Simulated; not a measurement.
Structure data:

```cif
data_structure
_symmetry_space_group_name_H-M 'P 1'
_symmetry_Int_Tables_number 1
_cell_length_a 3.9382
_cell_length_b 3.9382
_cell_length_c 3.9382
_cell_angle_alpha 90.000
_cell_angle_beta 90.000
_cell_angle_gamma 90.000
_cell_volume 61.08
loop_
_atom_site_label
_atom_site_type_symbol
_atom_site_fract_x
_atom_site_fract_y
_atom_site_fract_z
_atom_site_occupancy
W1 W 0.00000 0.00000 0.00000 1
W2 W 0.00000 0.50000 0.50000 1
W3 W 0.50000 0.00000 0.50000 1
W4 W 0.50000 0.50000 0.00000 1
```

Describe what this structure looks like.

Answer. The element is tungsten. Symmetry: Fm-3m (No. 225), face-centred cubic lattice. The prototype is face-centred cubic (Cu type). The cell holds four atoms. W is coordinated by twelve W in a cuboctahedral arrangement at 2.78 Å. The bonds build a three-dimensional framework.

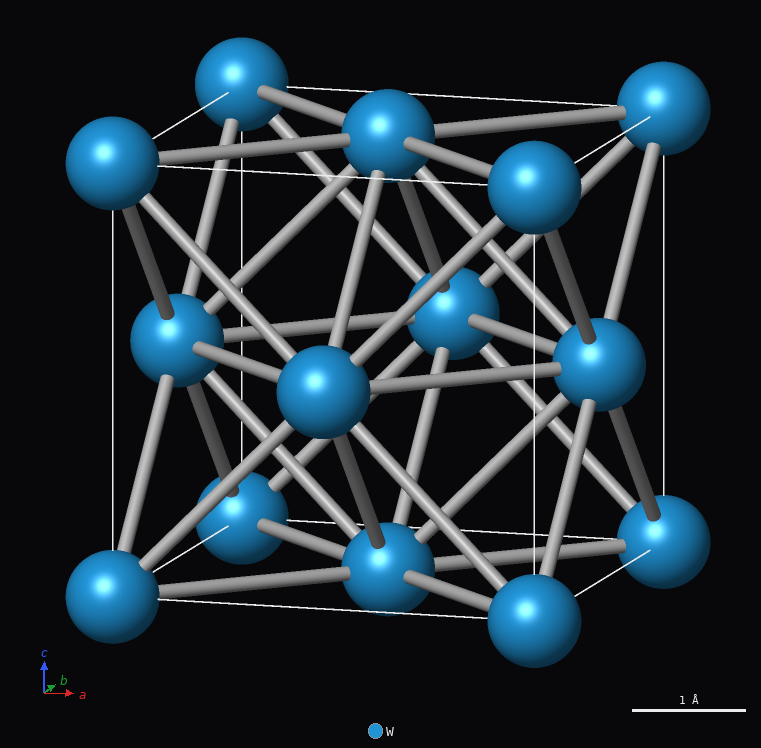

An orthographic ball-and-stick view of the structure, slightly off an axis. One conventional unit cell is framed, with atoms on its boundary repeated. Colours: tungsten blue.

Its origin is a structure as deposited in the Crystallography Open Database. The cell was then strained or its atoms displaced on purpose. A calculation with the program used it as input.

At this level of theory the run's own cell isn't at rest (compressed, at 15 GPa), so its distances can differ from those at equilibrium, the more so the softer the solid.

The PBEsol single point behind this took 5 s of wall time on one thread of Intel Xeon at 2.5 GHz (Skylake/Cascade Lake), with a peak memory of 0.34 GiB. Launch command: `dft run input.yaml --threads 1 --pin off --max-ram 2560MiB --backend cpu --events-out ev --progress --plain --runs-dir out`. The host was shared, and the program was a development build.
